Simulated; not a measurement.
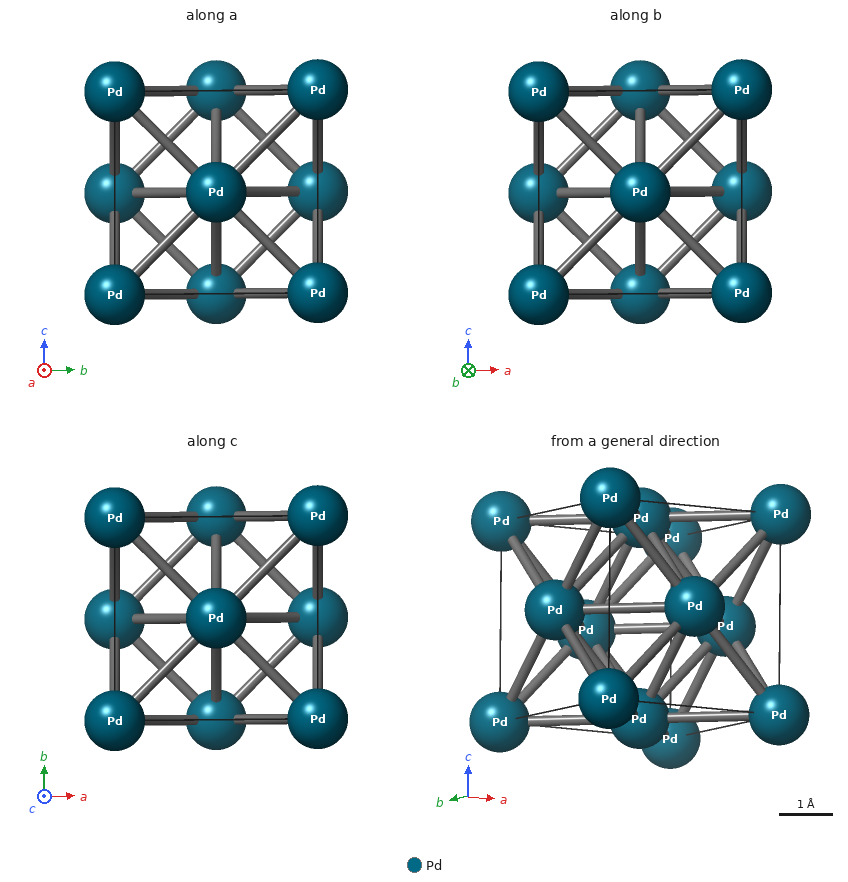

View along the a axis, along the b axis, along the c axis and from a general direction, drawn as a ball-and-stick model. The parallelepiped is the drawn cell (a repeat of the simulation cell).

Q: How many atoms does the cell contain?

A: 4 (palladium), counting shared atoms by their share.

Q: How far does the bonding extend?

A: The bonds build a three-dimensional framework.

Q: Which symmetric structure lies closest to this one?

A: Strictly the space group is R-3m (No. 166, within 0.01 Å). It is a distorted form of a face-centred cubic structure, space group Fm-3m (No. 225) within 0.25 Å: face-centred cubic (Cu type).

Provenance: a structure as deposited in the Crystallography Open Database. The cell was then strained or its atoms displaced on purpose. A calculation with the program used it as input.

Timing: a run of the calculation behind this took 96 s of wall time on one thread of Arm Neoverse N1, with a peak memory of 0.83 GiB. The host was shared with other jobs. The program was a development build.
